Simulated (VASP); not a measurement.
**Hf3Te2: density, localisation and related maps**

```
CELL_PARAMETERS angstrom
3.68365 0.00000 0.00000
0.00000 3.68365 0.00000
0.00000 0.00000 18.71687
ATOMIC_POSITIONS crystal
Hf 0.00000 0.00000 0.90759
Hf 0.50000 0.50000 0.40759
Hf 0.00000 0.00000 0.09241
Hf 0.50000 0.50000 0.59241
Hf 0.00000 0.00000 0.50000
Hf 0.50000 0.50000 0.00000
Te 0.00000 0.00000 0.33752
Te 0.50000 0.50000 0.83752
Te 0.00000 0.00000 0.66248
Te 0.50000 0.50000 0.16248
```

Space group I4/mmm; a cell that goes back to a database of computed crystals (as listed there, or changed since), not necessarily the ambient phase; not relaxed (largest force 0.3 eV/Å).

Method: Kohn-Sham DFT of a periodic cell, PBE, VASP PAW PBE potentials, recommended in VASP 6.6.1.

The density is the valence pseudo-density of a PAW calculation; it isn't the true density close to the nuclei.

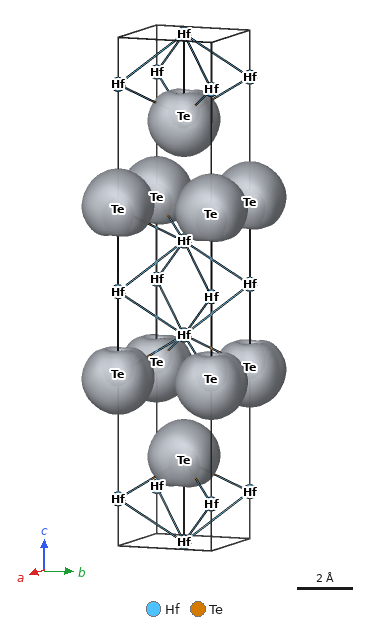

Figure 1. Isosurface of the ELF at 0.75 (grey), seen slightly off an axis. Core shells and regions of very low density are left out. Sticks mark near contacts.

Question: Where are the electrons localised?

Answer: At this value the surface marks out four regions wrapped around Te (the valence shell of each), counted in one cell of 10 atoms. Regions shared between cells count once.


Hf–Te (2.92 Å): the ELF is about 0.50 at the midpoint. Hf–Hf (3.13 Å): the ELF is about 0.25 at the midpoint: no shared electron pair shows on this line.

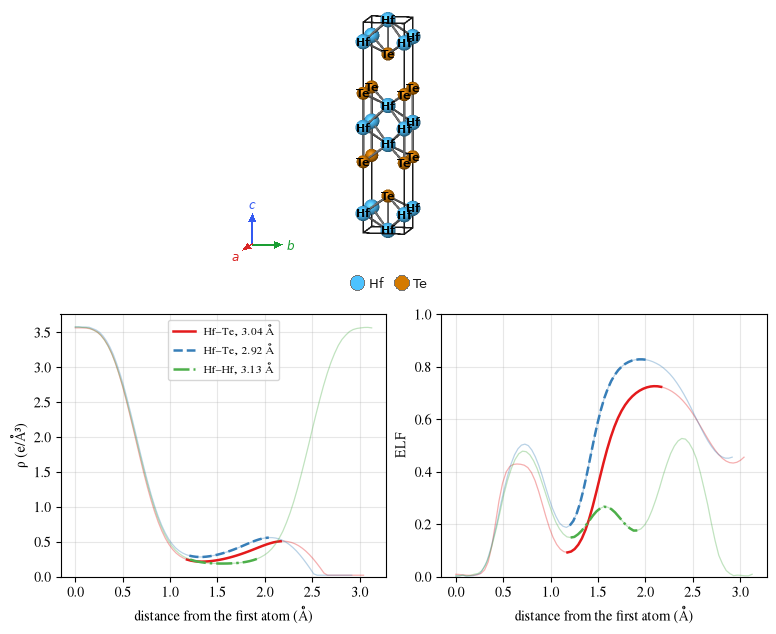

Figure 2. Valence electron density and ELF along straight lines between neighbouring atoms. Thin, pale parts lie inside the atomic spheres. The structure is drawn too.

Question: Compare the contacts.

Answer: Hf–Te (3.04 Å): ρ is about 0.24 e/Å³ halfway, with its minimum of 0.21 e/Å³ about 1.3 Å from Hf; the ELF is about 0.40 at the midpoint.
Hf–Te (2.92 Å): the density is about 0.3 e/Å³ at the midpoint; the ELF is about 0.50 at the midpoint.
Hf–Hf (3.13 Å): the density is about 0.19 e/Å³ at the midpoint; the ELF is about 0.25 at the midpoint; no localised pair shows between them.

The PBE single point behind this (5 atoms in its input) took 15 min on one MPI rank of Intel Xeon Platinum 8488C (Sapphire Rapids). Launch command: `mpirun -np 1 vasp_std > vasp.out`. The host was shared with other jobs, which can slow a run.
